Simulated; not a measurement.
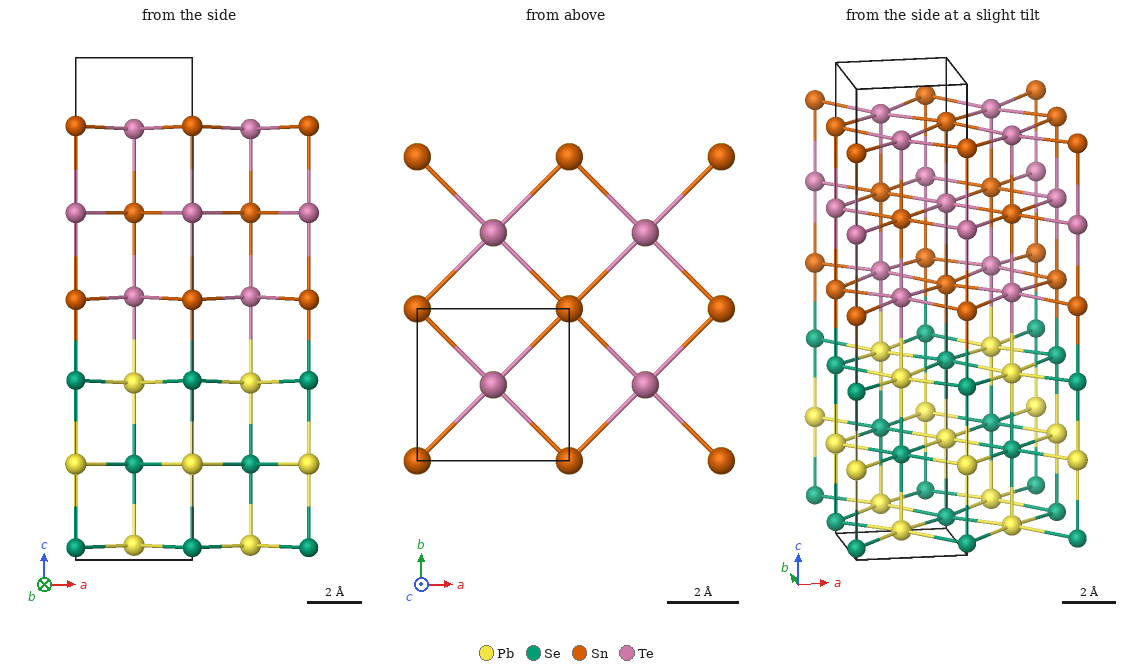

A ball-and-stick picture of a periodic stack of two materials, seen from the side, from above and from the side at a slight tilt; the box is the simulation cell in a reduced setting, and 2×2 cells are drawn in the plane (a layer on the cell's face shows at both ends).

Q: Name the layers and the planes on which they meet.

A: PbSe (1 0 0) (Fm-3m, 6 atoms) and SnTe (1 0 0) (Fm-3m, 6 atoms).

Q: Give the in-plane cell and the period of the stack.

A: The in-plane vectors are 4.32 and 4.32 Å long, those of PbSe, to which SnTe is strained; the stack repeats after 18.6 Å.

The atoms and the stacking vector were relaxed with the program, DFT PBEsol, scalar-relativistic, plane waves, PAW, the in-plane cell held. The two parents, named as they started, are listed structures, not always the stable forms, and thin layers can change their stacking on relaxation.

The PBEsol cell relaxation behind this (12 atoms in its input) took 6.7 min on one thread (processor not recorded). The program was a development build.
